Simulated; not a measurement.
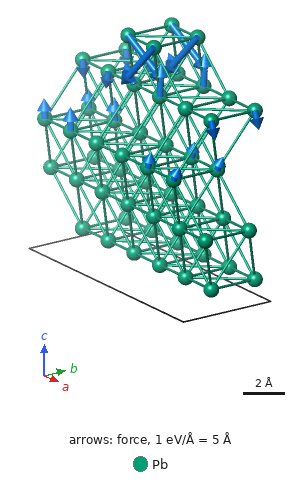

Starting geometry of a slab of composition Pb (cut from the Fm-3m phase) with the computed forces as blue arrows. Style: ball-and-stick. Shown: the 1 × 2 repeat of the cell, outlined in the plane, without the vacuum (origin shifted), slightly off an axis.

Case: stripe of 2 of 6 rows, two steps. 12 atoms are held fixed.

Level of theory: DFT PBEsol, scalar-relativistic, plane waves, PAW. Settings: plane-wave cutoff 420 eV; k-point mesh 2 × 12 × 1; occupations gaussian; smearing width 0.1 eV; no spin polarisation; dipole correction; atoms relaxed in a fixed cell; force threshold 0.02 eV/Å; at most 45 steps.

Is this structure relaxed? If not, where do the atoms go?

It isn't relaxed: the largest force vector, on a Pb atom, is 0.62 eV/Å. The final displacements follow the starting forces only in part (cosine between the two patterns 0.71). The energy falls by 0.213 eV per cell of the calculation in 3 geometry steps. Largest force component left free by the constraints: 0.42 eV/Å at the start, 0.01 eV/Å at the end. The atom that moves furthest is a Pb atom (0.32 Å at 30° to the normal (−c side)). The cell doesn't change. Among the contacts that change: Pb–Pb 3.489 → 3.263 Å, Pb–Pb 3.489 → 3.317 Å, Pb–Pb 3.489 → 3.360 Å, Pb–Pb 3.489 → 3.606 Å.

The PBEsol relaxation behind this (26 atoms in its input) needed 9.9 min (wall time) on 4 threads of Arm Neoverse V2, with a peak memory of 6.1 GiB. The command was `dft run input.yaml --threads 4 --pin off --max-ram 9216MiB --backend cpu --events-out ev --progress --plain --runs-dir out`. The host was shared with other jobs. The program was a development build.
